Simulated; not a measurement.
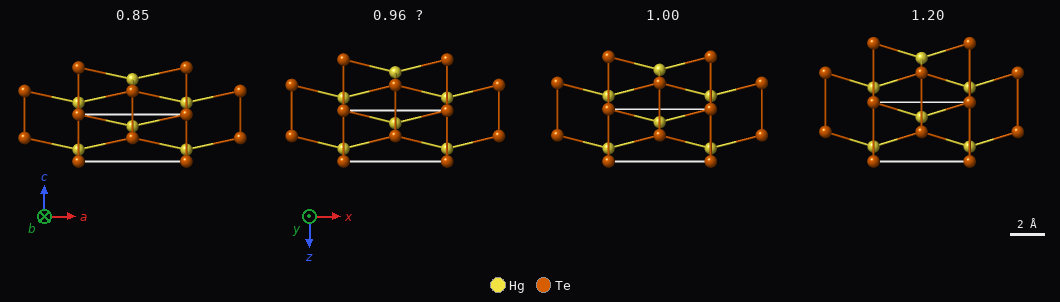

Crystalline HgTe (I-4m2): the ratio of the cell's length along z to its lengths across, counted as 1 for the reference, is changed at fixed volume (a c/a path), with the atoms kept at their fractional coordinates. x, y and z are the Cartesian axes of the input. A ball-and-stick model of the conventional cell (2 times the calculation's cell), repeated 1 × 1 × 2 with one cell outlined, seen along the b axis. Lengths and directions refer to the drawn axes.

Method: DFT PBEsol, scalar-relativistic, plane waves, PAW. (plane-wave cutoff 420 eV; k-point mesh 18 × 18 × 18; occupations gaussian; smearing width 0.15 eV; no spin polarisation). Energies (free energies at the smearing named) are counted from the cell as listed in its source, which wasn't relaxed.

```tsv
axial ratio over its reference value	energy change (meV/atom)
0.85	111.0
0.92	37.8
0.96	?
1.00	0.0
1.10	0.7
1.20	15.9
```

> Fill in the missing row.

A straight line between the two neighbours gives 18.9 meV/atom. A cubic through the four nearest rows (0.85, 0.92, 1.00, 1.10) gives, with Lagrange weights, (−0.0853)(111.0) + (0.6111)(37.8) + (0.5133)(0.0) + (−0.0391)(0.7) = 13.6 meV/atom. The calculation gives 9.6 meV/atom, so the cubic is 4.0 meV/atom too high and the straight line 9.3 meV/atom too high, as the curve bends upwards here.

The whole profile:

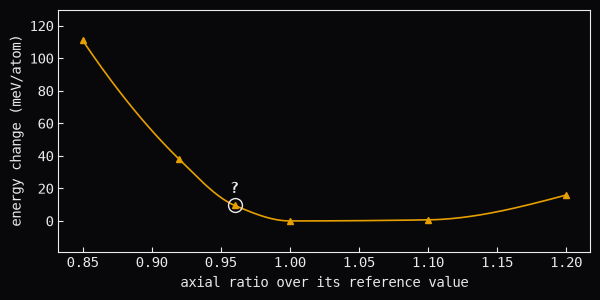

Time and hardware: 6 of the runs behind this (PBEsol single point; inputs of 2 atoms) needed 27 to 29 s of wall time each (median 29 s), on one thread of Intel Xeon Platinum 8488C (Sapphire Rapids). Launch command: `dft run input.yaml --threads 1 --pin off --max-ram 2560MiB --backend cpu --events-out ev --progress --plain --runs-dir out`. The hosts were shared, and the program was a development build.
